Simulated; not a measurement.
## Geometry relaxation, with input and output: K (part 2 of 2)

K (Cmmm, 5 atoms in the cell); DFT PBEsol, scalar-relativistic, plane waves, PAW, no spin polarisation; cutoff 420 eV, 6×6×4 k-mesh, Gaussian smearing of 0.1 eV. The structure derives from an entry of the Crystallography Open Database. It belongs to a series of runs on one base structure; here: the database's cell, atoms relaxed.

Geometry of the input (Å; fractional positions):
```
3.7010  -5.5240  0.0000
3.7010  5.5240  0.0000
0.0000  0.0000  8.3670
K  0.5000  -0.0000  0.2500
K  0.0000  0.5000  0.7500
K  0.0000  0.5000  0.2500
K  0.5000  -0.0000  0.7500
K  0.0000  0.0000  0.0000
```

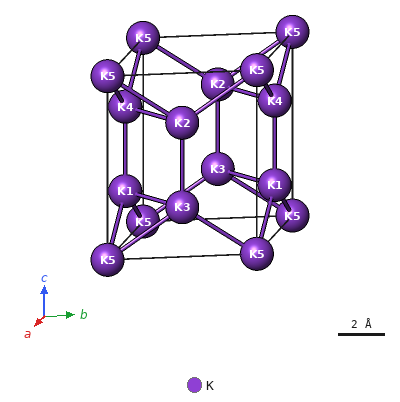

Fig. 1: The geometry at step 3 of the log (ball-and-stick view of the cell of the calculation, seen slightly off an axis; atoms are numbered from 1 in the order of the input).

```
SCF converged after 3 iterations
Free energy (F): -7578.882829 eV
Harris-Foulkes:  -7578.882829 eV  (|F-HF|=8.76e-9)
Internal energy: -7578.862396 eV  (E = F + TS)
E sigma→0 (E₀):  -7578.872612 eV
Entropy (-TS):   -0.020433 eV (-4.087 meV/atom)
Fermi energy:    2.084675 eV
--- Per-component energies (eV) ---
  E_band       = -707.417278
  E_kinetic    = 1261.526541
  E_local      = -3925.304958  (includes V_loc(G=0)·N_el)
  E_nonlocal   = 70.447406
  E_hartree    = 1421.578903
  E_xc         = -660.705095
  E_vxc        = -809.559238  (∫ρ·V_xc dr)
  E_paw        = -3809.508335  (= ΣΔE_a)
  E_vpaw       = -147.686083  (= ΣTr[D̂ρ^β])
  E_aug_tail   = -0.000016  (compensation charges beyond the density's cutoff)
  E_ewald      = -1937.436268
  E_core_change = 0.539426  (= ΣΔE_core)
  E_smearing   = -0.020433  (= −TS)
  E_closure    = 0.000000  (closes the sum)
  Σ components = -7578.882829   (vs F -7578.882829, Δ=0.00e0)
--- Forces (eV/Å), atoms counted from 1 ---
  atom   1  K     -0.00000000     0.00000000    -0.00543899
  atom   2  K     -0.00000000    -0.00000000     0.00543899
  atom   3  K      0.00000000     0.00000000    -0.00543899
  atom   4  K      0.00000000    -0.00000000     0.00543899
  atom   5  K      0.00000000     0.00000000     0.00000000
  max |Σ_I F_I| component: 2.17e-19 eV/Å
--- Stress (GPa, compression-positive) ---
        1.972649      -0.000000      -0.000000
       -0.000000       0.243130      -0.000000
       -0.000000      -0.000000       1.039719
  P = ⅓ Tr σ = 1.0852 GPa (10.852 kbar)
--- Band table (eV; the first three rows and the last of 39) ---
  k-point 0: bands = ["-30.1997", "-30.1886", "-30.1708", "-30.1612", "-30.0939", "-13.9617", "-13.9273", "-13.8249", "-13.7775", "-13.7713", "-13.7409", "-13.7218", "-13.7098", "-13.6892", "-13.6397", "-13.6313", "-13.6302", "-13.6192", "-13.6064", "-13.6020", "-0.2397", "1.9993", "2.0933", "3.0823", "3.3524", "3.4522", "3.5745", "3.6903"]
  k-point 1: bands = ["-30.1987", "-30.1896", "-30.1703", "-30.1617", "-30.0939", "-13.9569", "-13.9326", "-13.8162", "-13.7668", "-13.7664", "-13.7372", "-13.7279", "-13.7077", "-13.6951", "-13.6512", "-13.6426", "-13.6271", "-13.6172", "-13.6116", "-13.5978", "-0.0826", "1.1285", "3.0118", "3.2223", "3.4895", "3.5168", "3.6593", "3.6980"]
  k-point 2: bands = ["-30.1975", "-30.1909", "-30.1697", "-30.1623", "-30.0938", "-13.9452", "-13.9448", "-13.8066", "-13.7604", "-13.7526", "-13.7357", "-13.7323", "-13.7040", "-13.7020", "-13.6655", "-13.6564", "-13.6226", "-13.6165", "-13.6153", "-13.5954", "0.2850", "0.4996", "3.4390", "3.5589", "3.5610", "3.5943", "3.7042", "3.7733"]
  k-point 38: bands = ["-30.1974", "-30.1896", "-30.1698", "-30.1624", "-30.0950", "-13.9548", "-13.9319", "-13.7958", "-13.7778", "-13.7582", "-13.7531", "-13.7309", "-13.7053", "-13.6966", "-13.6869", "-13.6209", "-13.6163", "-13.6113", "-13.6112", "-13.6079", "1.4541", "1.4598", "1.7181", "2.0295", "2.7219", "2.9669", "3.1672", "3.2265"]
--- Relaxed structure (4 steps of the walk, 4 accepted, 0 SCFs on fresh bases) ---
  F+E_penalty+E_count = -7578.88282864 eV   max|allowed force component| = 5.439e-3 eV/Å
  atoms:
    - { symbol: K, position: [0.5, -2.7755575615628914e-17, 0.2700738403599932] }
    - { symbol: K, position: [-2.7755575615628914e-17, 0.5, 0.7299261596400068] }
    - { symbol: K, position: [-2.7755575615628914e-17, 0.5, 0.2700738403599932] }
    - { symbol: K, position: [0.5, -2.7755575615628914e-17, 0.7299261596400068] }
    - { symbol: K, position: [1.9248705419137993e-34, 1.7047866756222635e-34, 3.3172673139272036e-19] }
```

**Trajectory as extended XYZ (Å, eV, eV/Å), 4 frames, from step=1 to step=4**
```
5
Lattice="3.7010 -5.5240 0.0000 3.7010 5.5240 0.0000 0.0000 0.0000 8.3670" Properties=species:S:1:pos:R:3:forces:R:3 step=1 energy=-7578.81023
K     1.8505   -2.7620    2.0918    0.0000   0.0000   0.2182
K     1.8505    2.7620    6.2752    0.0000   0.0000  -0.2182
K     1.8505    2.7620    2.0918    0.0000   0.0000   0.2182
K     1.8505   -2.7620    6.2752    0.0000   0.0000  -0.2182
K     0.0000    0.0000    0.0000    0.0000   0.0000   0.0000
5
Lattice="3.7010 -5.5240 0.0000 3.7010 5.5240 0.0000 0.0000 0.0000 8.3670" Properties=species:S:1:pos:R:3:forces:R:3 step=2 energy=-7578.84624
K     1.8505   -2.7620    2.1399    0.0000   0.0000   0.1558
K     1.8505    2.7620    6.2271    0.0000   0.0000  -0.1558
K     1.8505    2.7620    2.1399    0.0000   0.0000   0.1558
K     1.8505   -2.7620    6.2271    0.0000   0.0000  -0.1558
K     0.0000    0.0000    0.0000    0.0000   0.0000   0.0000
5
Lattice="3.7010 -5.5240 0.0000 3.7010 5.5240 0.0000 0.0000 0.0000 8.3670" Properties=species:S:1:pos:R:3:forces:R:3 step=3 energy=-7578.88283
K     1.8505   -2.7620    2.2597    0.0000   0.0000  -0.0055
K     1.8505    2.7620    6.1073    0.0000   0.0000   0.0055
K     1.8505    2.7620    2.2597    0.0000   0.0000  -0.0055
K     1.8505   -2.7620    6.1073    0.0000   0.0000   0.0055
K     0.0000    0.0000    0.0000    0.0000   0.0000   0.0000
5
Lattice="3.7010 -5.5240 0.0000 3.7010 5.5240 0.0000 0.0000 0.0000 8.3670" Properties=species:S:1:pos:R:3:forces:R:3 step=4 energy=-7578.88283
K     1.8505   -2.7620    2.2597    0.0000   0.0000  -0.0054
K     1.8505    2.7620    6.1073    0.0000   0.0000   0.0054
K     1.8505    2.7620    2.2597    0.0000   0.0000  -0.0054
K     1.8505   -2.7620    6.1073    0.0000   0.0000   0.0054
K     0.0000    0.0000    0.0000    0.0000   0.0000   0.0000
```

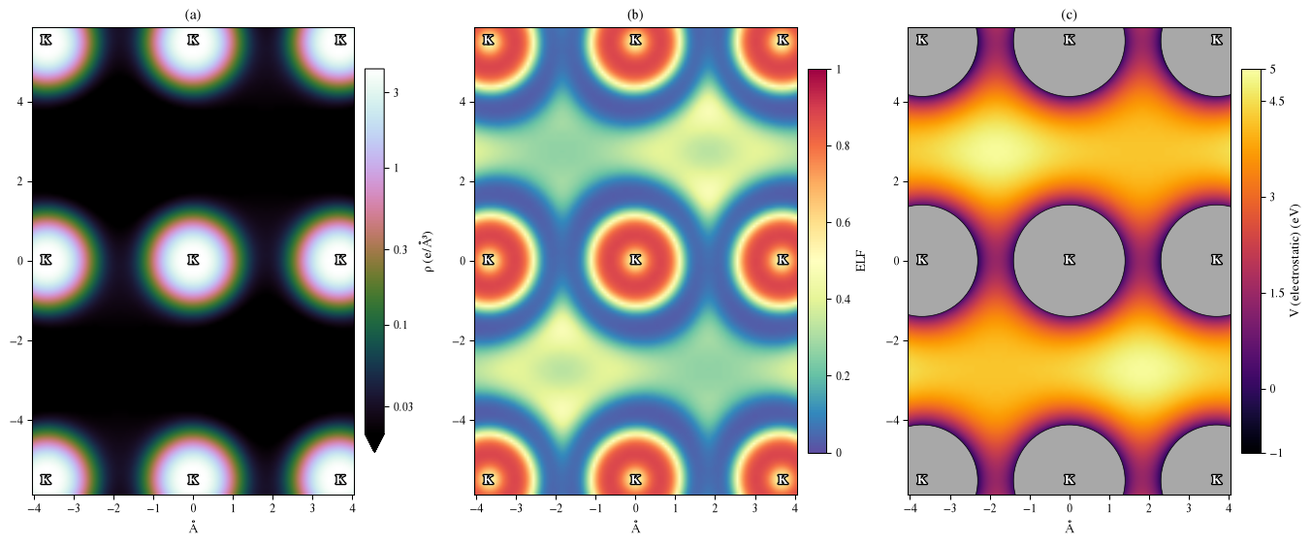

Fig. 2: (a) valence electron density; (b) electron localisation function; (c) electrostatic potential (local pseudopotential plus Hartree) felt by an electron on the (001) plane of the conventional cell. Grey discs, where drawn, cover atomic cores. The section cuts through K sites. K–K (3.70 Å): ρ at the midpoint is about 0.03 e/Å³; the ELF is about 0.05 at the midpoint (no shared electron pair). Away from the nuclei the density in this plane falls to 0.009 e/Å³ at its lowest. The strong features right at K lie inside the PAW spheres (semicore, d or f shells) and say nothing about bonding. Outside the cores the potential energy rises away from the atoms and is highest about 3.3 Å from the nearest atoms; outside the discs it spans about 5 eV, and its zero is arbitrary. The plotted fields are those of the smooth pseudo-waves, so they aren't physical inside the PAW spheres.

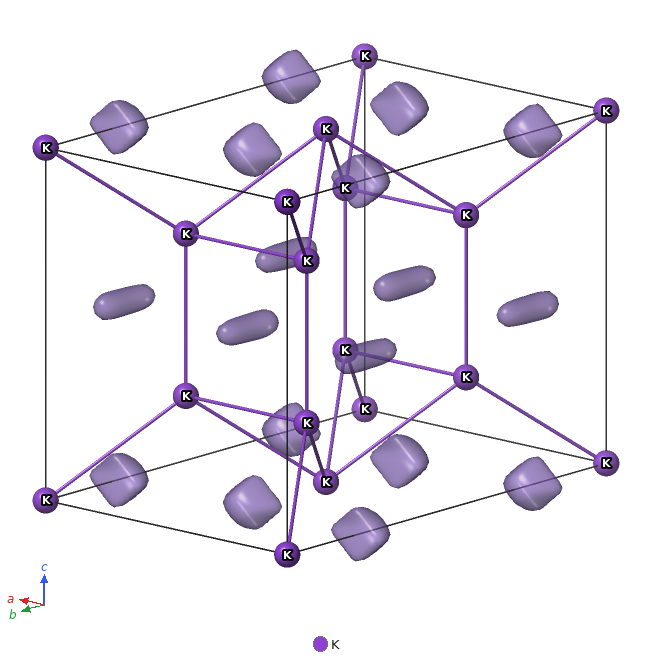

Fig. 3: Isosurface of the ELF at 0.6 (purple), seen at an oblique angle. Only the valence region is drawn (cores and ρ < 0.01 e/Å³ removed). Sticks mark near contacts. The outline is the cell set on symmetry axes. Profiles from the grid: K–K (3.70 Å): the ELF is about 0.05 at the midpoint (no localised pair between them). K–K (3.85 Å): the ELF is about 0.05 at the midpoint (no shared electron pair).

**Results in brief**

| quantity | value |
| --- | --- |
| outcome | converged |
| space group (tolerance 0.01 Å) | Cmmm (65) |
| electrons treated | 45 |
| free energy | −7578.8828 eV |
| Fermi energy | 2.085 eV |
| gap on the k-point mesh | none (metallic) |
| pressure | 1.09 GPa |
| final volume | 342.12 Å³ |
| largest force (length of the vector) at the end | 0.005 eV/Å |
| final cell | a = 6.649 Å, b = 6.649 Å, c = 8.367 Å, α = 90.00°, β = 90.00°, γ = 112.36° |
| wall time | 83 s |
| peak memory | 0.61 GiB |

**Notes**

Warnings of the run: the SCF threshold is looser than advised for the printed stress.

Hardware: one thread of Arm Neoverse V1. The host was shared with other jobs. The program was a development build.
